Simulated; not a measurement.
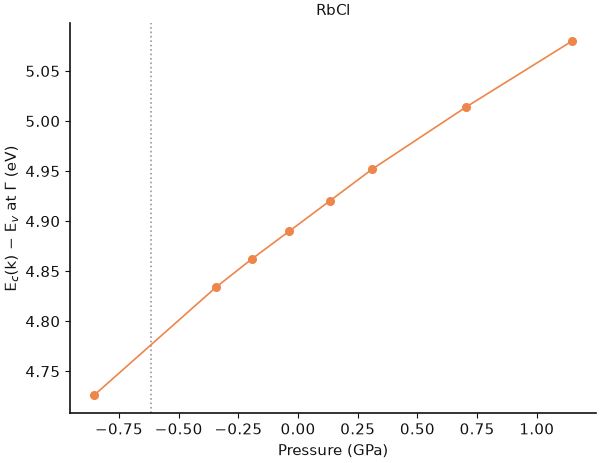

Lowest conduction level at Γ, counted from the valence-band top at Γ. One run is left out (dotted line).

System: rocksalt RbCl, space group Fm-3m (No. 225), 2 atoms in the primitive cell. The cell is scaled uniformly. Computed with an electronic-structure code: PBEsol, built-in PAW set, no spin polarisation, no spin-orbit coupling, 7×7×7 k mesh, 420 eV cutoff, Fermi-Dirac smearing of 0.02 eV.

| pressure | Γ (eV) | volume (Å³/atom) |
| --- | --- | --- |
| −0.9 GPa | 4.73 | 37.20 |
| −0.3 GPa | 4.83 | 35.80 |
| −0.2 GPa | 4.86 | 35.45 |
| 0.0 GPa | 4.89 | 35.09 |
| 0.1 GPa | 4.92 | 34.74 |
| 0.3 GPa | 4.95 | 34.39 |
| 0.7 GPa | 5.01 | 33.69 |
| 1.1 GPa | 5.08 | 32.99 |

Question: Fill in the row for −0.6 GPa.

Answer: A fit through the other points gives 4.78 eV at Γ (a parabola). The run itself gives 4.78 eV, within 0.01 eV of the estimate.

Question: What is the pressure coefficient?

Answer: A straight line through the points has a slope of +176 at Γ (meV per GPa).

The PAW data sets were made with another functional. LDA, GGA and most meta-GGA functionals understate gaps. A mesh with an odd division misses points of the zone boundary, where a smaller gap can lie.

Cost: 9 timed runs behind this (inputs of 2 atoms) took 1.4 to 10 s of wall time each (median 2.4 s), on one thread of Arm Neoverse V2 or Intel Xeon 6975P-C (Granite Rapids). Launch command: `dft run input.yaml --threads 1 --pin off --max-ram 3072MiB --backend cpu --events-out ev --progress --plain --runs-dir out`. The hosts were shared, so the times are rough. The program was a development build.
